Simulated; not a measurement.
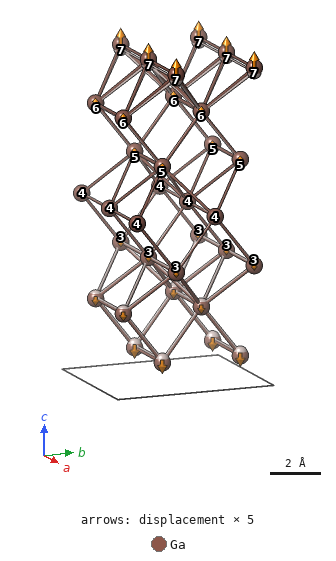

This is a relaxation of a slab of composition Ga (cut from the C2/c phase). The starting structure is drawn faded, the final one solid; orange arrows show the displacements, magnified 5 times.

The picture is a ball-and-stick view of the 2 × 2 repeat of the cell, outlined in the plane, without the vacuum, seen slightly off an axis.

Case: (0 1 0) slab, atoms relaxed. The slab is the (0 1 0) face of Ga.

The calculation used DFT PBE, scalar-relativistic, plane waves, PAW.

The input:
```yaml
crystal:
  lattice:
    - [2.8080461713, 0.0, 0.0]
    - [0.1776514392, 3.3860583513, 0.0]
    - [0.0, 0.0, 27.0893463968]
  atoms:
    - { symbol: Ga, position: [0.5, 0.75, 0.2768616079] }
    - { symbol: Ga, position: [0.5, 0.25, 0.3566261634] }
    - { symbol: Ga, position: [0.0, 0.75, 0.425620536] }
    - { symbol: Ga, position: [0.0, 0.25, 0.5053850915] }
    - { symbol: Ga, position: [0.5, 0.75, 0.574379464] }
    - { symbol: Ga, position: [0.5, 0.25, 0.6541440196] }
    - { symbol: Ga, position: [0.0, 0.75, 0.7231383921] }
basis:
  ecutwfc: 420
kpoints:
  mp_grid: { grid: [12, 10, 1] }
hamiltonian:
  xc: pbe
scf:
  occupations: { method: gaussian, width: 0.1 }
output:
  forces: true
  eigenvalues: true
relax:
  adjacent_minimum: "off"
  f_tol: 0.02
  max_steps: 60
efield:
  axis: 3
  dipole_correction: true
```

**What did the optimiser do to the structure, and how much energy did it gain?**

After 3 geometry steps the energy has fallen by 17.5 meV per cell of the calculation. Largest force component: 0.19 eV/Å at the start, 0.0023 eV/Å at the end. The atom that moves furthest relative to the structure's centre is Ga7 (0.18 Å along the normal (+c)). The cell stays as it was. Among the contacts that change: Ga6–Ga7 2.844 → 2.924 Å, Ga6–Ga7 (another image) 2.931 → 3.008 Å, Ga4–Ga5 2.844 → 2.881 Å, Ga4–Ga5 (another image) 2.931 → 2.966 Å. Among the angles between lasting bonds that change: Ga6–Ga7–Ga6 97.8° → 94.3°, Ga6–Ga7–Ga6 100.7° → 97.3°, Ga6–Ga7–Ga6 71.9° → 69.7°. The run took roughly 4 core-minutes on a shared host.
